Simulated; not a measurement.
Consider Nb$_{3}$Br$_{8}$.

Input file:

```
crystal:
  lattice:
    - [3.5137210699, 2.0286478056, 13.1901288283]
    - [-3.5137210699, 2.0286478056, 13.1901288283]
    - [0.0, -4.0572956112, 13.1901288283]
  atoms:
    - { symbol: Nb, position: [0.5519417717, 0.1454447724, 0.5519417717] }
    - { symbol: Nb, position: [0.5519417717, 0.5519417717, 0.1454447724] }
    - { symbol: Nb, position: [0.1454447724, 0.5519417717, 0.5519417717] }
    - { symbol: Nb, position: [0.4480582283, 0.8545552276, 0.4480582283] }
    - { symbol: Nb, position: [0.8545552276, 0.4480582283, 0.4480582283] }
    - { symbol: Nb, position: [0.4480582283, 0.4480582283, 0.8545552276] }
    - { symbol: Br, position: [0.2152620173, 0.2152620173, 0.2152620173] }
    - { symbol: Br, position: [0.7847379827, 0.7847379827, 0.7847379827] }
    - { symbol: Br, position: [0.3671142803, 0.3671142803, 0.3671142803] }
    - { symbol: Br, position: [0.6328857197, 0.6328857197, 0.6328857197] }
    - { symbol: Br, position: [0.8830871843, 0.3749089973, 0.8830871843] }
    - { symbol: Br, position: [0.8830871843, 0.8830871843, 0.3749089973] }
    - { symbol: Br, position: [0.3749089973, 0.8830871843, 0.8830871843] }
    - { symbol: Br, position: [0.1169128157, 0.6250910027, 0.1169128157] }
    - { symbol: Br, position: [0.6250910027, 0.1169128157, 0.1169128157] }
    - { symbol: Br, position: [0.1169128157, 0.1169128157, 0.6250910027] }
    - { symbol: Br, position: [0.2946584385, 0.7919375099, 0.2946584385] }
    - { symbol: Br, position: [0.2946584385, 0.2946584385, 0.7919375099] }
    - { symbol: Br, position: [0.7919375099, 0.2946584385, 0.2946584385] }
    - { symbol: Br, position: [0.7053415615, 0.2080624901, 0.7053415615] }
    - { symbol: Br, position: [0.2080624901, 0.7053415615, 0.7053415615] }
    - { symbol: Br, position: [0.7053415615, 0.7053415615, 0.2080624901] }
basis:
  ecutwfc: 500
kpoints:
  mp_grid: { grid: [6, 6, 6] }
  band_path:
    path:
      - [[0.0, 0.0, 0.0], [0.5, 0.5, 0.5], [0.81756361, 0.18243639, 0.5]]
      - [[0.5, -0.18243639, 0.18243639], [0.5, 0.0, 0.0], [0.0, 0.0, 0.0], [0.34121819, -0.34121819, 0.0]]
      - [[0.65878181, 0.0, 0.34121819], [0.5, 0.0, 0.5], [0.0, 0.0, 0.0]]
    npoints: 10
hamiltonian:
  xc: r2scan
scf:
  occupations: { method: gaussian, width: 0.01 }
  n_extra_bands: 55
output:
  forces: true
  stress: true
  eigenvalues: true
  populations: true
  dos: { projected: true, de: 0.02, nscf_kmesh: { grid: [9, 9, 9] } }
  bader: false
  write_density: true
  write_potential: true
  elf: true
  volumetric_format: npy
```

Command:

```sh
dft run input.yaml --threads 8 --pin off --max-ram 22528MiB --backend cpu --events-out ev --progress --plain --runs-dir out
```

Below, planes, directions and counts refer to the conventional cell (a = 7.03 Å, b = 7.03 Å, c = 39.57 Å, α = 90.00°, β = 90.00°, γ = 120.00°).

Space group R-3m; not relaxed (largest force 0.5 eV/Å); computed pressure about 3 GPa in this cell.

Theory: DFT r2SCAN, scalar-relativistic, plane waves, PAW.

Question: What will maps of the valence pseudo-density and electron localisation function show?

Answer: Nb–Nb (2.86 Å): ρ is about 0.39 e/Å³ halfway; the ELF is about 0.50 at the midpoint.

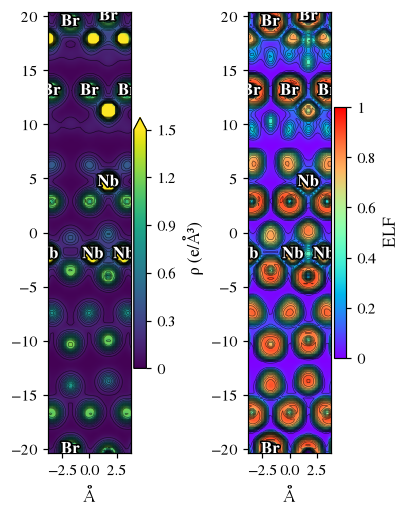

Computed valence pseudo-density and electron localisation function on the (011) plane of the conventional cell, in this order. Atoms just off the plane (Nb, 0.3 Å away and Br, 0.4 Å away) can leave unmarked features too.

In a PAW calculation such maps are meaningful between the atoms, not at the nuclei.

Run time: the r2SCAN single point behind this (22 atoms in its input) took 3 min (wall time) on 8 threads of Intel Xeon Platinum 8259CL (Skylake/Cascade Lake), with a peak memory of 8.4 GiB. The host was shared, and the program was a development build.
